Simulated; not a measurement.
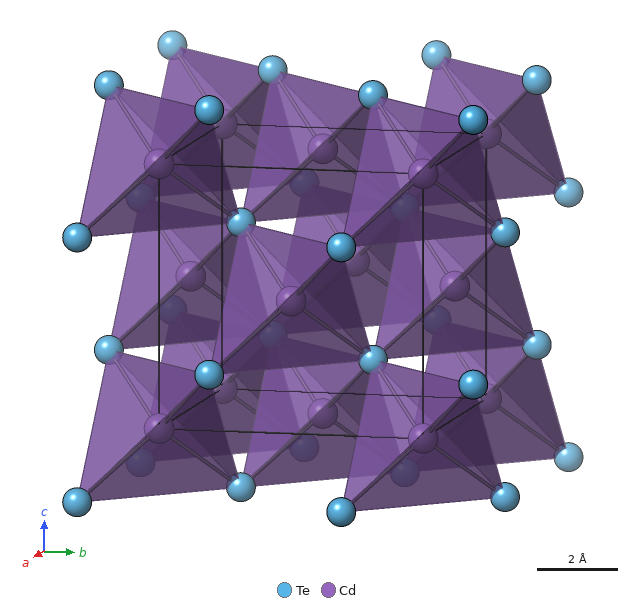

Drawn in the polyhedral manner and seen slightly off an axis. The wireframe shows the drawn cell (a repeat of the simulation cell). A few atoms beyond the faces are included. Cell: a = 6.717 Å, b = 6.816 Å, c = 6.717 Å, α = 90.00°, β = 90.00°, γ = 90.00°.

State composition, symmetry and coordination.

The formula is CdTe. Strictly the space group is I-4m2 (No. 119, within 0.01 Å). It is a distorted form of a face-centred cubic structure, space group F-43m (No. 216) within 0.25 Å: zinc blende (sphalerite type). In the cell are 4 Cd, 4 Te, which makes 4 formula units. The polyhedra are CdTe4 tetrahedra; they share corners. The coordination shell of Te holds four Cd in a tetrahedral arrangement at about 2.9 Å. Cd is linked to four Te in a tetrahedral arrangement at about 2.9 Å. The bonds build a three-dimensional framework.

It goes back to a structure as deposited in the Crystallography Open Database. The cell was then strained or its atoms displaced on purpose. It was run through an electronic-structure code as a DFT input.

Cost: the PBE single point behind this (2 atoms in its input) needed 8 s (wall time) on 2 threads of Intel Xeon at 2.7 GHz, with a peak memory of 0.5 GiB. The host was shared, so the time is rough. The program was a development build.
